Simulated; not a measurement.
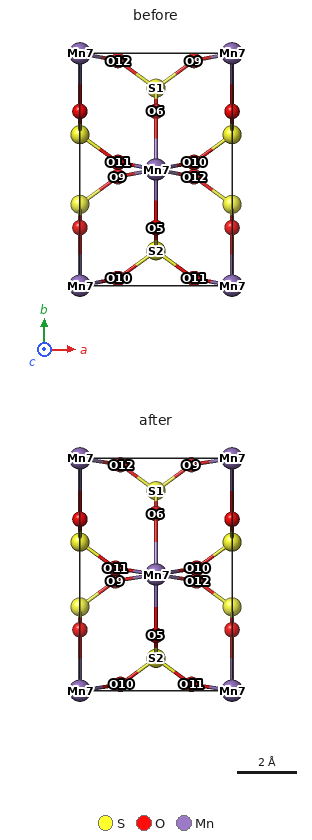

The structure of solid MnSO$_{4}$ (set up in Cmcm) before (top) and after (bottom) a relaxation, at one scale.

Style: ball-and-stick. Shown: the conventional cell (2 times the calculation's cell), along the c axis. Lengths and directions refer to the drawn axes.

The start goes back to a measured structure.

These are results of an electronic-structure code, DFT, PAW plane waves, PBE+U, not measurements. Set-up: plane-wave cutoff 420 eV; k-point mesh 4 × 4 × 3; occupations cold; smearing width 0.0169 eV; collinear spin; U = 4.58 eV on Mn d; atoms relaxed in a fixed cell; at most 80 steps.

Summarise the run.

After 4 accepted moves (6 points after the start) the energy has fallen by 1.436 eV per cell of the calculation. The largest force component goes from 3.3 to 0.005 eV/Å. The line search rejected the trial step at point 3 of the run, counted from 0. 1 step only repeated the SCF at the same geometry. The largest moves, 0.12 Å, are those of O atoms. Largest moves by element: O 0.12 Å, S 0.09 Å. Mn stays in place. The cell doesn't change. Among the contacts that change: Mn–O 2.031 → 2.138 Å, O–S 1.613 → 1.509 Å, O–S 1.527 → 1.468 Å, Mn–O 2.153 → 2.204 Å. Among the angles between lasting bonds that change: O–Mn–O 105.5° → 101.7°, O–Mn–O 74.5° → 78.3°, Mn–O–Mn 103.9° → 100.6°. The space group stays Cmcm (No. 63). The run took 71 s on 2 threads of Intel(R) Xeon(R) 6975P-C (Granite Rapids), with other jobs on the host, peak memory 0.73 GiB.
